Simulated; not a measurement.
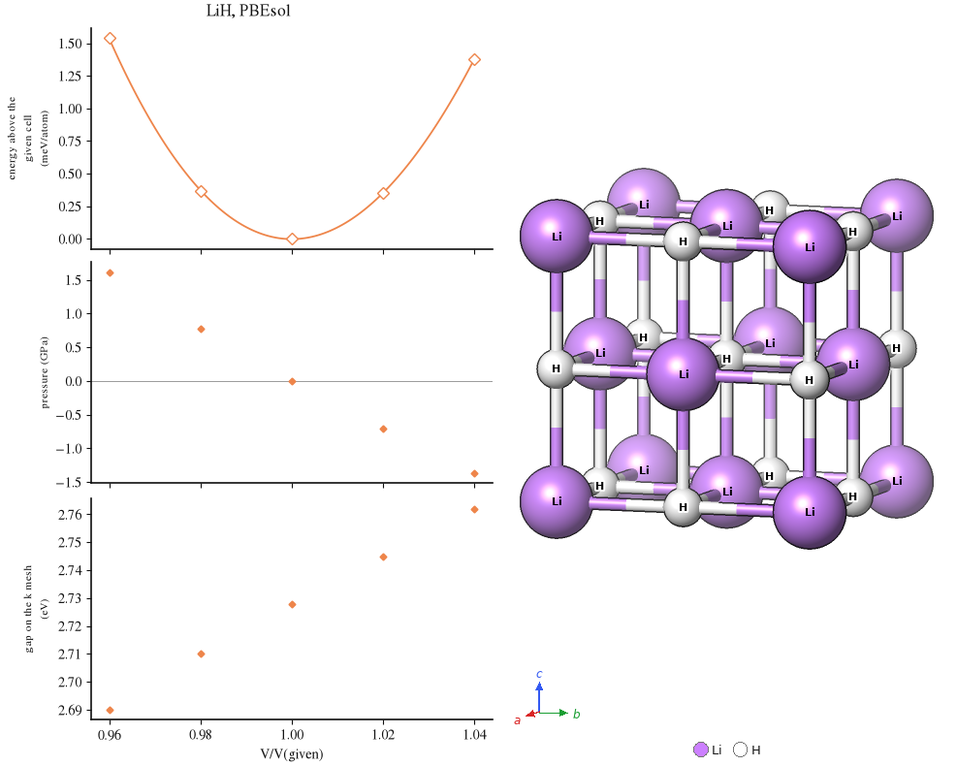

The plot gives the computed energy above the given cell, pressure and gap on the k mesh against V/V(given) for LiH, space group Fm-3m (No. 225). The conventional cell is drawn beside the plot.

Cell as given: a = 2.814 Å, b = 2.814 Å, c = 2.814 Å, α = 60.00°, β = 60.00°, γ = 60.00°; 2 atoms.

Calculation: plane-wave density functional theory, PAW datasets, Gaussian smearing 0.05 eV: equation of state, the given cell scaled in volume with shape and atoms relaxed at each volume (as far as symmetry leaves them free); third-order Birch-Murnaghan fit. Level: PBEsol, no spin polarisation.

- PAW set: soft_2
- wave cutoff: 420 eV
- k mesh: 14×14×14
- symmetry use: detected

V(given) is 7.88 Å³/atom.

What equilibrium volume and bulk modulus follow from the curve?

Answer. A third-order Birch–Murnaghan fit gives V0 = 7.88 Å³/atom, B0 = 37.1 GPa and B′ = 3.0.

Read off the course of the pressure.

Answer. It falls from 1.616 GPa at V/V(given) 0.96 to −1.365 GPa at 1.04, and changes sign near 1.00.

Timing: 5 of the runs behind this (PBEsol single point; inputs of 2 atoms) needed 0.41 to 1.2 s of wall time each (median 0.43 s), on 4 threads (processor not recorded). The program was a development build.
